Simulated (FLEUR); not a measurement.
# A series of single points on LaBi

System: LaBi (Fm-3m, 2 atoms in the cell).
Method: Kohn-Sham DFT of a periodic cell, PBEsol, all-electron, no spin polarisation (FLEUR MaX-R8.1 (later development tree)).

The 5 runs differ only in the geometry, by an even scaling of the cell at fixed fractional positions. The structure derives from an entry of the Crystallography Open Database.

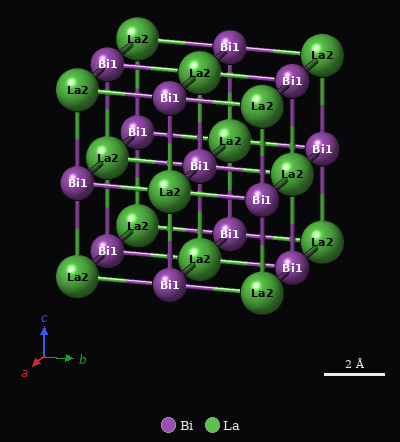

Figure 1. The structure of run 3 (ball-and-stick view of the cell 4 times as large as that of the calculation, set on its symmetry axes, seen slightly off an axis; atoms are numbered from 1 in the order of the input).

### Input of run 3
```
<?xml version="1.0" encoding="UTF-8" standalone="no"?>
<fleurInput fleurInputVersion="0.39">
   <comment>
      LaBi                                                                                                
   </comment>
   <calculationSetup>
      <cutoffs Kmax="4.1" Gmax="12.7" GmaxXC="12.7" numbands="0"/>
      <scfLoop itmax="60" minDistance="0.00001" maxIterBroyd="15" imix="Anderson" alpha="0.05" precondParam="0.0" spinf="2.0" sdNocoIR="T"/>
      <coreElectrons ctail="T" frcor="F" kcrel="0" coretail_lmax="0"/>
      <xcFunctional name="PBEs" relativisticCorrections="F"/>
      <magnetism jspins="1"/>
      <soc l_soc="F" theta="0.0" phi="0.0" spav="F"/>
      <expertModes spex="0" secvar="F"/>
      <geometryOptimization l_f="F" forcealpha="1.0" forcemix="BFGS" epsdisp="0.00001" epsforce="0.00001"/>
      <ldaU l_linMix="F" mixParam="0.05" spinf="1.0"/>
   </calculationSetup>
   <cell>
      <bzIntegration valenceElectrons="32.0" mode="hist" fermiSmearingEnergy="0.00183747">
         <kPointListSelection listName="default-1"/>
         <!-- k-points included here -->
         <xi:include xmlns:xi="http://www.w3.org/2001/XInclude" href="kpts.xml"> </xi:include>
      </bzIntegration>
      <!-- symmetry operations included here -->
      <xi:include xmlns:xi="http://www.w3.org/2001/XInclude" href="sym.xml"> </xi:include>
      <bulkLattice scale="1.0">
         <bravaisMatrix>
            <row-1>    0.0000000000000000     6.2030260039994998     6.2030260039994998</row-1>
            <row-2>    6.2030260039994998     0.0000000000000000     6.2030260039994998</row-2>
            <row-3>    6.2030260039994998     6.2030260039994998     0.0000000000000000</row-3>
         </bravaisMatrix>
      </bulkLattice>
   </cell>
   <atomSpecies>
      <species name="Bismuth (Bi)" element="Bi" atomicNumber="83">
         <mtSphere radius="2.66" gridPoints="879" logIncrement="0.015"/>
         <atomicCutoffs lmax="11" lnonsphr="8"/>
         <electronConfig flipSpins="F">
            <coreConfig>(1s1/2) (2s1/2) (2p1/2) (2p3/2) (3s1/2) (3p1/2) (3p3/2) (4s1/2) (3d3/2) (3d5/2) (4p1/2) (4p3/2) (5s1/2) (4d3/2) (4d5/2) (4f5/2) (4f7/2)</coreConfig>
            <valenceConfig>(5p1/2) (5p3/2) (6s1/2) (5d3/2) (5d5/2) (6p1/2) (6p3/2)</valenceConfig>
            <stateOccupation state="(6p1/2)" spinUp="0.500000" spinDown="0.500000"/>
            <stateOccupation state="(6p3/2)" spinUp="1.000000" spinDown="1.000000"/>
         </electronConfig>
         <energyParameters s="6" p="6" d="5" f="5"/>
         <lo type="SCLO" l="1" n="5" eDeriv="0"/>
         <lo type="SCLO" l="1" n="5" eDeriv="1"/>
         <lo type="SCLO" l="0" n="6" eDeriv="2"/>
         <lo type="SCLO" l="2" n="5" eDeriv="2"/>
         <lo type="SCLO" l="3" n="5" eDeriv="2"/>
      </species>
      <species name="Lanthanum (La)" element="La" atomicNumber="57">
         <mtSphere radius="2.66" gridPoints="879" logIncrement="0.015"/>
         <atomicCutoffs lmax="11" lnonsphr="8"/>
         <electronConfig flipSpins="F">
            <coreConfig>(1s1/2) (2s1/2) (2p1/2) (2p3/2) (3s1/2) (3p1/2) (3p3/2) (4s1/2) (3d3/2) (3d5/2) (4p1/2) (4p3/2) (4d3/2) (4d5/2)</coreConfig>
            <valenceConfig>(5s1/2) (5p1/2) (5p3/2) (6s1/2) (5d3/2) (5d5/2)</valenceConfig>
            <stateOccupation state="(5d3/2)" spinUp="0.200000" spinDown="0.200000"/>
            <stateOccupation state="(5d5/2)" spinUp="0.300000" spinDown="0.300000"/>
         </electronConfig>
         <energyParameters s="6" p="5" d="5" f="4"/>
         <lo type="SCLO" l="0" n="5" eDeriv="0"/>
         <lo type="HELO" l="1" n="6" eDeriv="0"/>
         <lo type="HELO" l="1" n="6" eDeriv="1"/>
         <lo type="SCLO" l="2" n="5" eDeriv="2"/>
         <lo type="SCLO" l="3" n="4" eDeriv="2"/>
      </species>
   </atomSpecies>
   <atomGroups>
      <atomGroup species="Bismuth (Bi)">
         <relPos label="                   1">1.000/2.000 1.000/2.000 1.000/2.000</relPos>
         <force calculate="T" relaxXYZ="TTT"/>
      </atomGroup>
      <atomGroup species="Lanthanum (La)">
         <relPos label="                   2">.0000000000 .0000000000 .0000000000</relPos>
         <force calculate="T" relaxXYZ="TTT"/>
      </atomGroup>
   </atomGroups>
   <output dos="F" band="F" slice="F">
      <checks vchk="F" cdinf="F"/>
      <bandDOS minEnergy="-.5*Htr" maxEnergy="0.5*Htr" sigma="0.015" storeEVData="T"/>
      <vacuumDOS vacdos="F" integ="F" star="F" nstars="0" locx1="0.0" locy1="0.0" locx2="0.0" locy2="0.0" nstm="0" tworkf="0.0"/>
      <unfoldingBand unfoldBand="F" supercellX="1" supercellY="1" supercellZ="1"/>
      <plotting iplot="0" polar="F">
         <plot TwoD="T" vec1="  1.0  0.0  0.0" vec2="  0.0  1.0  0.0" vec3="  0.0  0.0  1.0" zero="  0.0  0.0  0.0" file="plot"/>
      </plotting>
      <chargeDensitySlicing numkpt="0" minEigenval="0.0" maxEigenval="0.0" nnne="0" pallst="F"/>
      <specialOutput eonly="F"/>
      <moessbauerParams electricFieldGradient="T" isomerShift="T" coreHyperfine="T" valenceHyperfine="T"/>
      <magneticCircularDichroism mcd="F" energyLo="-10.0" energyUp="0.0"/>
   </output>
  <!-- We include the file relax.xml here to enable relaxations (see documentation) -->
  <xi:include xmlns:xi="http://www.w3.org/2001/XInclude" href="relax.xml"> <xi:fallback/> </xi:include>
</fleurInput>
```

Run 4 has the same physical settings and fractional positions; its lattice vectors (Å) are:
```
   0.000000    3.325696    3.325696
   3.325696    0.000000    3.325696
   3.325696    3.325696    0.000000
```

### Results, with one run withheld

```csv
run,volume per atom (Å³),"free energy per atom, from the lowest run given (meV)"
1,33.246,21.65
2,33.954,8.88
3,35.368,0.00
4,36.783,?
5,37.490,20.33
```

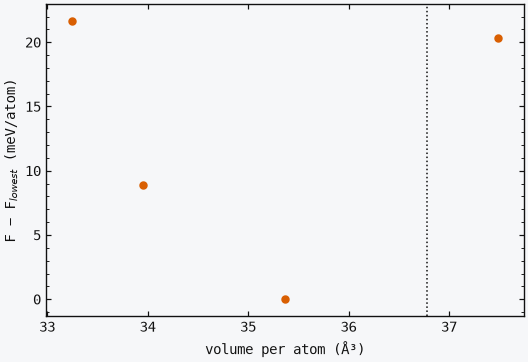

Figure 2. Free energy per atom of the runs given; the dotted line marks run 4.

Fit the runs given and predict run 4.

A quadratic polynomial in V^(−2/3) (the Birch–Murnaghan form), fitted to the 4 runs given, misses them by at most 0.04 meV per atom. With x = V^(−2/3) − 0.09354 Å⁻², it reads F = 0.50241 + 1825.8 x + 1.5175e+06 x² (meV per atom). At run 4 it gives 9.62 meV per atom, and the run itself gives 9.67. The fit has its minimum at 35.295 Å³ per atom, where V d²F/dV² gives 52.9 GPa: the bulk modulus at this level, since symmetry fixes the shape and the positions.

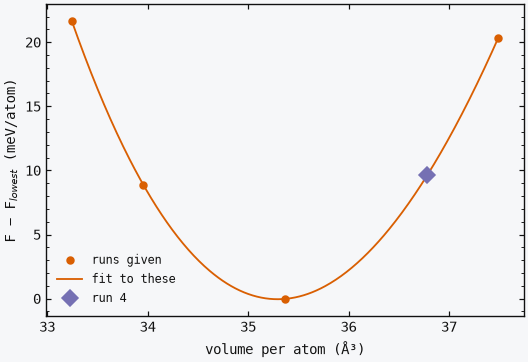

Figure 3. The fit and the withheld run.

### Output (run 4)
```
Welcome to FLEUR        (www.flapw.de)
      MaX-Release 8.1          (www.max-centre.eu)

 ========== k-point set info ==========
 Selected k-point list: default-1
 k-point list type: mesh
 7 x 7 x 7
 Number of k points: 20

 ------------Calculation Setup---------------------------
 Number of MPI-tasks      :            1
 Number of PE/node        :            1
 Number of OMP-threads    :            1
 Most efficient MPI parallelization for:
           1           2           4           5          10          20
 Additional eigenvalue parallelization possible
 Number of basis functions:          662
 Approximate size of matrices (H+S) per k-point:         0.007 GB
 --------------------------------------------------------

 Iteration:     1   Distance:       8.59105417 me/bohr^3

 Iteration:     2   Distance:       8.10478802 me/bohr^3

 Iteration:     3   Distance:       2.17503023 me/bohr^3

 Iteration:     4   Distance:       0.34452739 me/bohr^3

 Iteration:     5   Distance:       0.32225658 me/bohr^3

 Iteration:     6   Distance:       0.13948047 me/bohr^3

 Iteration:     7   Distance:       0.02944581 me/bohr^3

 Iteration:     8   Distance:       0.02538253 me/bohr^3

 Iteration:     9   Distance:       0.00780938 me/bohr^3

 Iteration:    10   Distance:       0.00130054 me/bohr^3

 Iteration:    11   Distance:       0.00132415 me/bohr^3

 Iteration:    12   Distance:       0.00023424 me/bohr^3

 Iteration:    13   Distance:       0.00004772 me/bohr^3

 Iteration:    14   Distance:       0.00002257 me/bohr^3

 Iteration:    15   Distance:       0.00000060 me/bohr^3

 ********************************************************************
 Run finished successfully
 Stop message:
   all done
 ********************************************************************
```

Notes: Spin–orbit coupling is left out, which matters for Bi.

Wall times with 2 atoms in the input: PBEsol equation of state (4 runs), 39 to 47 s each; PBEsol band structure, 50 s. They ran on one thread of Arm Neoverse V2. Launch command of the longest: `inpgen -f crystal.txt -profile fastHighL; fleur_MPI; fleur_MPI (bands)`. The times give a sense of scale, and aren't a controlled comparison. The hosts were shared, so the times are rough.
